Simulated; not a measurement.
The cell of ZnO (F-43m, No. 216). Origin of the cell: coordinates from a relaxation at a target pressure of 3 GPa with the program, DFT PBEsol, scalar-relativistic, plane waves, PAW.

```yaml
crystal:
  lattice:
    - [4.51806, 0.00000, 0.00000]
    - [0.00000, 4.51806, 0.00000]
    - [0.00000, 0.00000, 4.51806]
  atoms:
    - { symbol: Zn, position: [0.00000, 0.00000, 0.00000] }
    - { symbol: O, position: [0.25000, 0.25000, 0.25000] }
    - { symbol: Zn, position: [0.00000, 0.50000, 0.50000] }
    - { symbol: O, position: [0.25000, 0.75000, 0.75000] }
    - { symbol: Zn, position: [0.50000, 0.00000, 0.50000] }
    - { symbol: O, position: [0.75000, 0.25000, 0.75000] }
    - { symbol: Zn, position: [0.50000, 0.50000, 0.00000] }
    - { symbol: O, position: [0.75000, 0.75000, 0.25000] }
```

At each point the valence sum V of a Zn2+ ion is computed from the anions within 5 Å (s = exp((R0 − d)/b), R0 fitted to published crystal structures with b = 0.37 Å; R0: Zn2+–O 1.689 Å). The other Zn2+ ions are ignored. This is an empirical screen for pathways, not an energy calculation.

Along which directions could Zn2+ move by this screen (counting the regions that come within 0.6 Å of a Zn site)?

From a mismatch of about 0.15 v.u. the regions form a three-dimensional network. These are grid estimates, good to about 0.1 v.u.

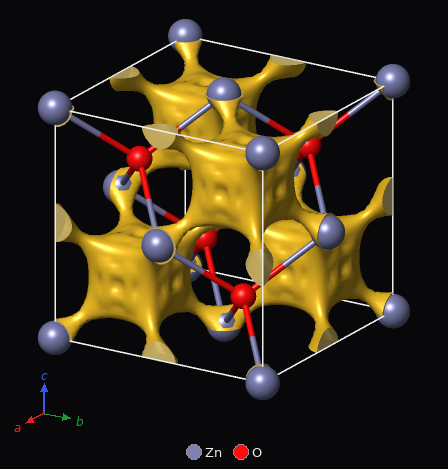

Bond-valence mismatch map for Zn2+ in ZnO in space group F-43m: the yellow surface encloses the points where |V − 2| < 0.2 v.u. (1×1×1 cells, view from a free direction). Pale faces close the region where the drawn box cuts it. At this level they form a three-dimensional network.

What is the valence sum at the Zn sites themselves?

1.99 v.u., against the formal 2.

Cost: the run behind this (2 atoms in its input) needed 27 s of wall time on one thread (processor not recorded). Launch command: `dft run input.yaml --threads 1 --pin off --max-ram 1331MiB --backend cpu --events-out ev --progress --plain --runs-dir out`. The program was a development build.
